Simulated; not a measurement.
Run report: Ti$_{2}$C, single-point calculation

- system: Ti$_{2}$C (R-3m, 3 atoms in the cell)
- method: DFT r2SCAN, scalar-relativistic, plane waves, PAW, no spin polarisation

The structure derives from a Materials Project entry. Figures and captions count atoms from 1; the log counts them from 0 in places.

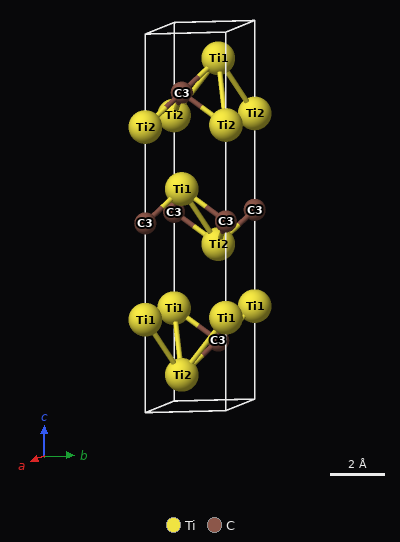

Fig. 1: The structure (ball-and-stick view of the cell 3 times as large as that of the calculation, set on its symmetry axes, seen slightly off an axis; atoms are numbered from 1 in the order of the input). An atom can appear more than once, as a periodic image.

## Results in brief

- outcome: converged
- space group (tolerance 0.01 Å): R-3m (166)
- electrons treated: 28
- free energy: −5262.6426 eV
- Fermi energy: 13.400 eV
- gap on the k-point mesh: none (metallic)
- pressure: −0.50 GPa
- largest force (length of the vector): 0.084 eV/Å
- hardware: 1 thread of Oxide Virtual Turin-like (Zen 5), 32 GiB of memory available, shared host
- wall time: 61 s
- peak memory: 0.8 GiB

## Input file
```yaml
crystal:
  lattice:
    - [1.540698181, 0.8895225095, 4.8137698526]
    - [-1.540698181, 0.8895225095, 4.8137698526]
    - [0.0, -1.779045019, 4.8137698526]
  atoms:
    - { symbol: Ti, position: [0.24549783, 0.24549783, 0.24549783] }
    - { symbol: Ti, position: [0.75450217, 0.75450217, 0.75450217] }
    - { symbol: C, position: [0.5, 0.5, 0.5] }
basis:
  ecutwfc: 500
kpoints:
  mp_grid: { grid: [18, 18, 18] }
hamiltonian:
  xc: r2scan
scf:
  occupations: { method: gaussian, width: 0.1 }
output:
  forces: true
  stress: true
  eigenvalues: true
  populations: true
  write_density: true
  write_potential: true
  elf: true
  volumetric_format: npy
```

Command:
```bash
dft run input.yaml --threads 1 --pin off --max-ram 2560MiB --backend cpu --events-out ev --progress --plain --runs-dir out
```

## Log
```
basis.fft_grid_basis auto: the FFT boxes are laid along the combinations [[1, -1, 0], [0, 1, 0], [0, -1, 1]] of the cell's own vectors, 3.081, 5.132 and 3.081 Å long. The dense box has 24×40×24 points. Along the cell's own vectors, as sized, it would have 40×40×40, 2.78 times as many. Of the 12 symmetry operations that the crystal satisfies within crystal.symmetry.tolerance (time reversal apart; of a slab, those that keep its plane) the dense box along the cell's own vectors carries 12, and the one as laid loses 8 of those. basis.fft_grid_basis: typed keeps the cell's own vectors: state it where this run's energies or levels are differenced outside the engine with another run's, or held beside a run that keeps those vectors. Those combinations have planes normal to reciprocal vector 3, as the cell's own vectors have. Each planar average written beside output.write_density, output.write_potential has a row for each plane of the box: 24. The volumetric files lie along those combinations, not along the cell's own vectors: a cube or XSF file states them, and fields.json those of NumPy files.
Engine: dft, x86_64-unknown-linux-gnu
Pseudopotentials: kind: paw
Pseudopotential: Ti, paw, valence charge 12, recommended cutoff 500 eV (meta_gga), Ti.paw
Pseudopotential: C, paw, valence charge 4, recommended cutoff 500 eV (meta_gga), C.paw
Functional definition: r2SCAN
  parameter k0 = 0.174
  parameter k1 = 0.065
  parameter a1 = 4.9479
  exchange = r2scan_x(k0 = k0, k1 = k1, a1 = a1)
  correlation = r2scan_c
Crystal: 3 atoms, lattice volume = 39.583 Å³
Basis set: ecut = 500 eV, 1013 PW (Γ), FFT grids on a1−a2, a2, −a2+a3, exchange–correlation on 96×160×96 points (64 copies of the dense FFT grid, shifted against one another)
Bands: 18, of which v1, the nominal top of the filled ones, is band 14 counted from 1 (13 counted from 0)
Symmetry: 12 space group operations
Space group: R-3m (ITA 166), of the structure as read, at distance tolerance 3.4e-5 Å
k-points: 580 of 5832
Non-local potential: Ti, projectors of the file, l = 0: 3, l = 1: 2, l = 2: 3, l = 3: 1
Non-local potential: C, projectors of the file, l = 0: 2, l = 1: 2, l = 2: 1
PAW form: soft (Blöchl's): semilocal exchange-correlation on the pseudo side does not see the compensation charge
PAW frozen core: Ti, regenerated for the run's functional (the file was generated under x = pbe(κ = 0.804, μ = 0.2195149727645171), c = pbe(β = 0.06672455060314922))
PAW frozen core: C, regenerated for the run's functional (the file was generated under x = pbe(κ = 0.804, μ = 0.2195149727645171), c = pbe(β = 0.06672455060314922))
PAW one-centre angular grid: Ti, 590 points (default); XC on 160 Gauss nodes
PAW one-centre angular grid: C, 302 points (default); XC on 239 of its mesh's 2573 points in the sphere
Initial density: superposition of atomic densities (neutral atoms: chi_scale 0, normalization atom), corrected by the library's trained network
Initial wavefunctions: pseudopotential atomic-orbital guess
Functional: x = r2scan, c = r2scan; τ floored in thin density (d = 2e-4 eV/Å³)
SCF iter   1: F=—  HF=-5262.600505 eV  |F-HF|=—  |Δ(HF+E_count)|=         —  Δρ=1.73e-2  dr2=1.39e-1  dr2_τ=1.71e-1  ethr=1.77e-3  ⟨swp⟩=4.2  Hψ=41396  notcnv=0
preconditioner: auto → Kerker (q_TF=auto, 2.575 Å⁻¹)  [metal: Δε(μ)=0.004 eV  Ē_g=5.952 eV  σ=0.100 eV  W_gap=0.02  n_scr=14 (ndim 8)  ℏωp=20.4 eV  f_vac=0.000  D(μ)=1.88/eV (n_scr^D=22)]
SCF iter   2: F=—  HF=-5262.641508 eV  |F-HF|=—  |Δ(HF+E_count)|=   4.10e-2  Δρ=5.49e-3  dr2=1.20e-2  dr2_τ=2.05e-3  ethr=4.98e-4  ⟨swp⟩=2.1  Hψ=21133  notcnv=0  defer=17
SCF iter   3: F=—  HF=-5262.641880 eV  |F-HF|=—  |Δ(HF+E_count)|=   3.72e-4  Δρ=2.77e-3  dr2=2.44e-3  dr2_τ=1.56e-4  ethr=4.30e-5  ⟨swp⟩=2.1  Hψ=13071  notcnv=0  defer=17
SCF iter   4: F=—  HF=-5262.642575 eV  |F-HF|=—  |Δ(HF+E_count)|=   6.96e-4  Δρ=5.30e-4  dr2=2.21e-4  dr2_τ=1.56e-5  ethr=8.70e-6  ⟨swp⟩=2.1  Hψ=13976  notcnv=0  defer=17
SCF iter   5: F=—  HF=-5262.642579 eV  |F-HF|=—  |Δ(HF+E_count)|=   3.14e-6  Δρ=1.49e-4  dr2=9.30e-6  dr2_τ=5.86e-7  ethr=7.88e-7  ⟨swp⟩=2.0  Hψ=13856  notcnv=0  defer=17
SCF iter   6: F=—  HF=-5262.642581 eV  |F-HF|=—  |Δ(HF+E_count)|=   2.48e-6  Δρ=4.41e-5  dr2=5.31e-7  dr2_τ=2.51e-8  ethr=3.32e-8  ⟨swp⟩=2.0  Hψ=13911  notcnv=0  defer=17
SCF iter   7: F=-5262.642582 eV  HF=-5262.642582 eV  |F-HF|=1.67e-9  |Δ(HF+E_count)|=   4.73e-7  Δρ=1.06e-5  dr2=4.46e-8  dr2_τ=1.93e-9  ethr=3.57e-10  ⟨swp⟩=9.0  Hψ=68170  notcnv=0
SCF 1 converged in 7 iterations: F = -5262.642582 eV  dr2 = 4.46e-8
  greatest PAW one-centre occupation: 1.001 electrons in one spin orbital (limit 2), on the Ti atom at site 1 (counted from 0), in its partial waves of l = 1
```

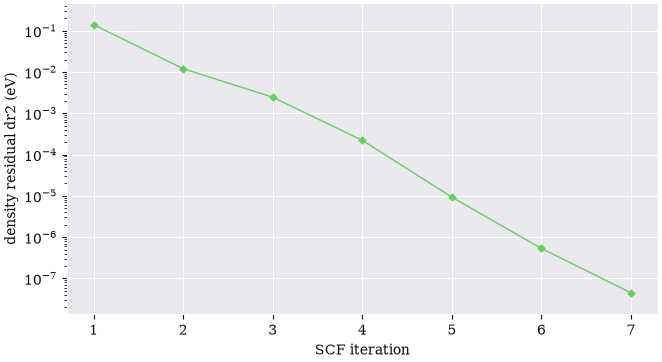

Fig. 2: Convergence of the self-consistent field: density residual dr2 against the SCF iteration. The residual falls at every step.

```
SCF converged after 7 iterations
Free energy (F): -5262.642582 eV
Harris-Foulkes:  -5262.642582 eV  (|F-HF|=1.67e-9)
Internal energy: -5262.632711 eV  (E = F + TS)
E sigma→0 (E₀):  -5262.637646 eV
Entropy (-TS):   -0.009870 eV (-3.290 meV/atom)
Fermi energy:    13.400280 eV
--- Per-component energies (eV) ---
  E_band       = -322.764762
  E_kinetic    = 635.400988
  E_local      = -1762.393622  (includes V_loc(G=0)·N_el)
  E_nonlocal   = 38.266655
  E_hartree    = 721.144451
  E_xc         = -235.026939
  E_vxc        = -333.433351  (∫ρ·V_xc dr)
  E_paw        = -2212.852141  (= ΣΔE_a)
  E_vpaw       = -364.598509  (= ΣTr[D̂ρ^β])
  E_aug_tail   = 0.000174  (compensation charges beyond the density's cutoff)
  E_vtau       = 21.709410  (kinetic-family band-sum trace: ∫τ·v_τ [+ j·A + Jᵃ·Aᵃ] dr)
  E_ewald      = -2446.640590
  E_core_change = -0.531688  (= ΣΔE_core)
  E_smearing   = -0.009870  (= −TS)
  E_closure    = 0.000000  (closes the sum)
  Σ components = -5262.642582   (vs F -5262.642582, Δ=0.00e0)
--- Forces (eV/Å), atoms counted from 1 ---
  atom   1  Ti     0.00000000    -0.00000000    -0.08365139
  atom   2  Ti     0.00000000     0.00000000     0.08365139
  atom   3  C      0.00000000    -0.00000000    -0.00000000
  max |Σ_I F_I| component: 1.85e-17 eV/Å
--- Stress (GPa, compression-positive) ---
       -0.594256       0.000000       0.000000
        0.000000      -0.594256      -0.000000
        0.000000      -0.000000      -0.312577
  P = ⅓ Tr σ = -0.5004 GPa (-5.004 kbar)
--- Band table (eV; the first three rows and the last of 580) ---
  k-point 0: bands = ["-45.8173", "-45.7136", "-21.3411", "-20.8155", "-20.8155", "-20.7596", "-20.7395", "-20.7395", "1.1031", "8.2354", "10.6128", "10.6128", "10.9699", "13.9477", "13.9477", "14.5169", "15.3905", "15.3905"]
  k-point 1: bands = ["-45.8152", "-45.7130", "-21.3355", "-20.8266", "-20.8180", "-20.7615", "-20.7503", "-20.7418", "1.1476", "8.2931", "10.3322", "10.6235", "11.2109", "13.8914", "13.9812", "14.5371", "15.2626", "15.3983"]
  k-point 2: bands = ["-45.8090", "-45.7114", "-21.3193", "-20.8576", "-20.8252", "-20.7812", "-20.7677", "-20.7485", "1.2760", "8.4605", "9.9352", "10.6514", "11.4802", "13.7284", "14.0791", "14.5990", "14.9569", "15.4331"]
  k-point 579: bands = ["-45.7885", "-45.7428", "-21.1604", "-20.9505", "-20.7915", "-20.7915", "-20.7639", "-20.7639", "1.3660", "7.3099", "10.7667", "10.7667", "12.3570", "13.5808", "14.3264", "14.3264", "15.2089", "15.2089"]
--- Löwdin populations: 3 sites ---
  site symbol       q [e]
     0     Ti     11.4235
     1     Ti     11.4235
     2      C      4.9263
  spilling = 0.008099 (of n_electrons = 28.000000)
```

## File populations.tsv
```
# site	symbol	l	j	q
# orbitals = lowdin
# n_electrons = 28.000000
# spilling = 0.008099
0	Ti	0_3S	-	1.907969
0	Ti	0_4S	-	0.699877
0	Ti	1_3P	-	5.984141
0	Ti	2_3D	-	2.831501
1	Ti	0_3S	-	1.907969
1	Ti	0_4S	-	0.699877
1	Ti	1_3P	-	5.984141
1	Ti	2_3D	-	2.831501
2	C	0_2S	-	1.404528
2	C	1_2P	-	3.521731
```

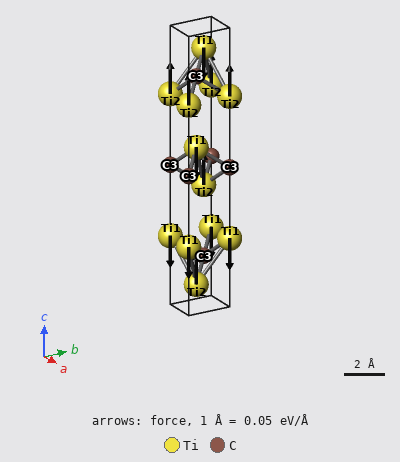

Fig. 3: Forces on the atoms as black arrows (ball-and-stick view of the cell 3 times as large as that of the calculation, set on its symmetry axes, seen slightly off an axis; atoms are numbered from 1 in the order of the input). The largest act on Ti1, Ti2 (0.08 eV/Å). The geometry is not a stationary point of this energy.

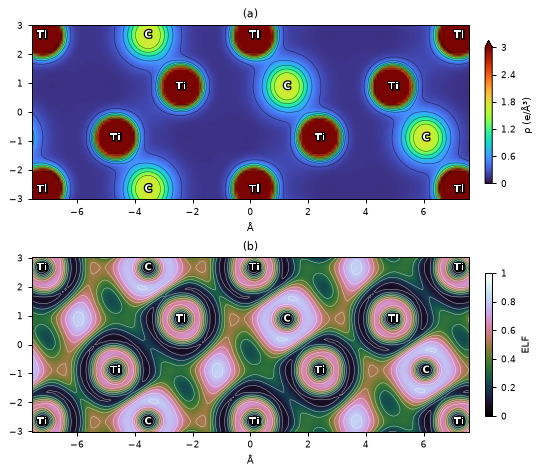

Fig. 4: (a) valence electron density; (b) electron localisation function on the (110) plane of the conventional cell. The section cuts through Ti and C sites. Ti–C (2.11 Å): ρ at the midpoint is about 0.55 e/Å³; the ELF is about 0.25 at the midpoint; a polar contact without a shared pair, in a metal. Ti–Ti (2.89 Å): ρ at the midpoint is about 0.23 e/Å³; the ELF is about 0.20 at the midpoint; no shared electron pair. Away from the nuclei the density in this plane falls to 0.13 e/Å³ at its lowest.  The strong features right at Ti lie inside the PAW spheres (semicore, d or f shells) and say nothing about bonding. The fields are those of the smooth PAW valence density.

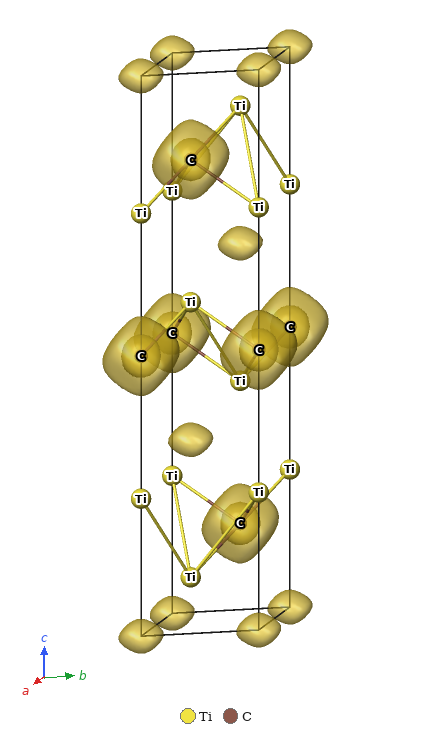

Fig. 5: Isosurface of the electron localisation function at 0.7 (yellow), seen slightly off an axis. Only the valence region is drawn (cores and ρ < 0.01 e/Å³ removed). Sticks mark near contacts. The outline is the cell set on symmetry axes. Values along some short contacts: Ti–C (2.11 Å): the ELF is about 0.25 at the midpoint; a polar contact without a shared pair, in a metal. Ti–Ti (2.89 Å): the ELF is about 0.20 at the midpoint (no localised pair between them).
